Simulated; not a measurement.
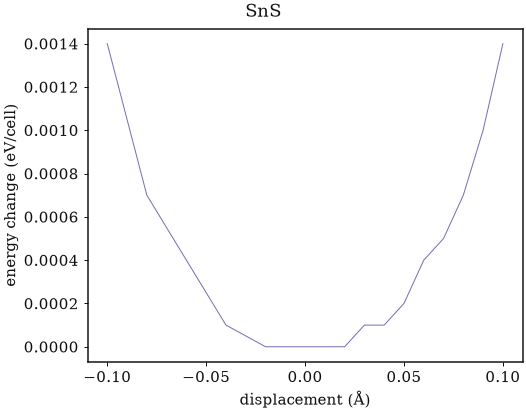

The picture above shows the energy change against displacement for SnS, space group Fm-3m (No. 225).

Starting cell:
```
CELL_PARAMETERS angstrom
5.76826 0.00000 0.00000
0.00000 -5.76826 0.00000
0.00000 0.00000 -5.76826
ATOMIC_POSITIONS crystal
Sn 0.50000 0.00000 0.00000
Sn 0.00000 0.50000 0.00000
Sn 0.00000 0.00000 0.50000
Sn 0.50000 0.50000 0.50000
S 0.00000 0.00000 0.00000
S 0.50000 0.50000 0.00000
S 0.50000 0.00000 0.50000
S 0.00000 0.50000 0.50000
```

Computed with an electronic-structure code: one atom of a crystal moved along a line, all else fixed, by plane-wave density functional theory with PAW datasets, free energies less that of the undisturbed cell, pressure positive in compression; scalar-relativistic. Level: PBE with D3(BJ), no spin polarisation.

```csv
setting,value
wave cutoff,420 eV
k mesh,6×6×6
occupations,Gaussian
smearing width,0.05 eV
k shift,"(0, 0, 0) (mesh steps)"
start,relaxed
moved atom,5
direction,"(0, 0, 1) (Cartesian unit vector)"
```

The points at displacement −0.08, −0.04, 0.02, 0.06 and 0.1 follow from computed ones by symmetry.

From this curve and the settings, what does the calculation give for the force along the direction (sum over moved atoms), pressure and gap on the k mesh at the same points?

The force along the direction (sum over moved atoms) falls from 0.0400 eV/Å at displacement −0.10 Å to −0.0400 eV/Å at 0.10 Å, and changes sign near 0.00 Å. The pressure goes from 0.171 GPa at displacement −0.10 Å to 0.171 GPa at 0.10 Å, not monotonically, with a low of 0.144 GPa at 0.00 Å. The gap on the k mesh stays open and runs from 0.320 eV at displacement −0.10 Å to 0.320 eV at 0.10 Å, with its largest value, 0.357 eV, at 0.00 Å.

```tsv
displacement (Å)	force along the direction (sum over moved atoms) (eV/Å)	pressure (GPa)	gap on the k mesh (eV)
-0.10	0.0400	0.171	0.320
-0.08	0.0253	0.160	0.325
-0.06	0.0148	0.152	0.330
-0.04	0.0077	0.148	0.337
-0.02	0.0032	0.145	0.346
0.00	0.0000	0.144	0.357
0.02	-0.0032	0.145	0.346
0.03	-0.0052	0.146	0.341
0.04	-0.0077	0.148	0.337
0.05	-0.0109	0.150	0.334
0.06	-0.0148	0.152	0.330
0.07	-0.0196	0.156	0.327
0.08	-0.0253	0.160	0.325
0.09	-0.0321	0.165	0.322
0.10	-0.0400	0.171	0.320
```

Cost: 10 of the runs behind this (PBE+D3(BJ) single point; inputs of 8 atoms) needed 3 to 9.6 s of wall time each (median 8.7 s), on one thread of AMD EPYC 9R45 (Zen 5). Launch command: `dft run input.yaml --threads 1 --pin off --max-ram 2560MiB --backend cpu --events-out ev --progress --plain --runs-dir out`. The hosts were shared with other jobs. The program was a development build.
